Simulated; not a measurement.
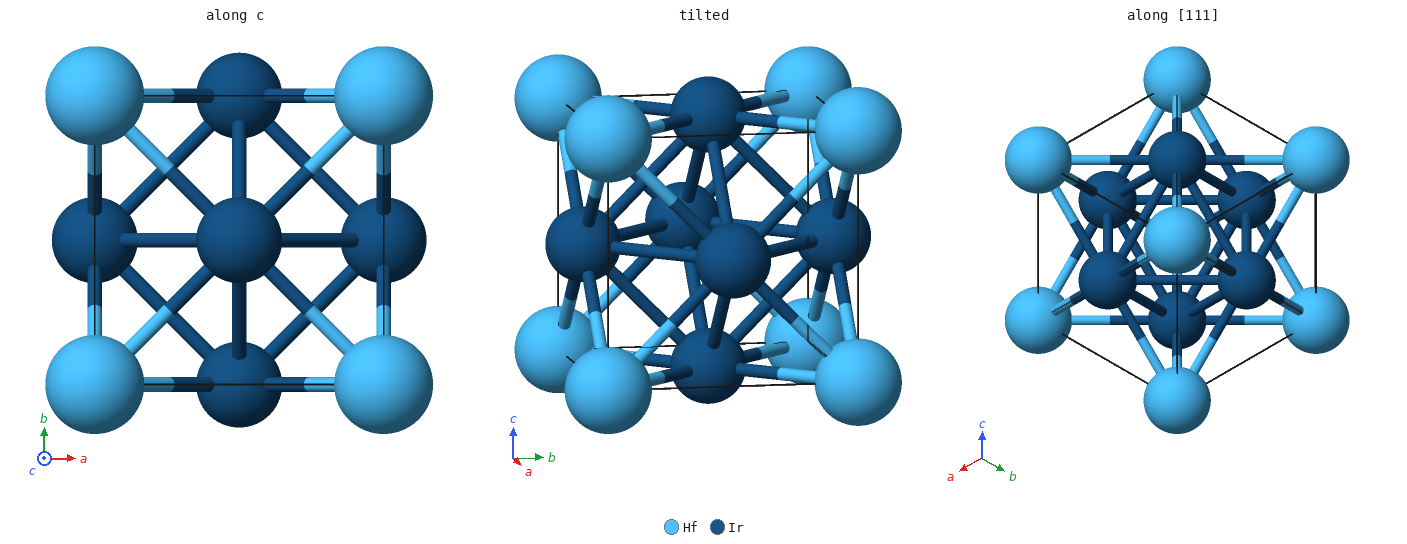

Ball-and-stick representation of a periodic structure, projected along the c axis, slightly off an axis and along [111]. Thin lines show the conventional unit cell, with boundary atoms drawn in all their periodic places.

Unit-cell dimensions: a = 3.94 Å, b = 3.94 Å, c = 3.94 Å, α = 90.00°, β = 90.00°, γ = 90.00°.

Contacts drawn as bonds: Hf–Ir up to 3.12 Å, Ir–Ir up to 3.12 Å (cut-off distances).

> Work out the formula from the picture.

HfIr3. The cell holds 1 Hf, 3 Ir, counting shared atoms by their share.

> Determine the space group.

Pm-3m (No. 221), with Hf on 1a and Ir on 3c.

> Which known structure type is this?

Cu₃Au (L1₂) type.

> What extended units do the bonds make?

The bonds build a three-dimensional framework.

Starting structure: a structure as deposited in the Crystallography Open Database. Earlier steps of the study may have refined or changed the cell and positions. An electronic-structure calculation with the program was run on it.

Cost: a run of the r2SCAN single point behind this (4 atoms in its input) took 1.8 min (wall time) on one thread of Arm Neoverse V1. The host was shared, so the time is rough. The program was a development build.
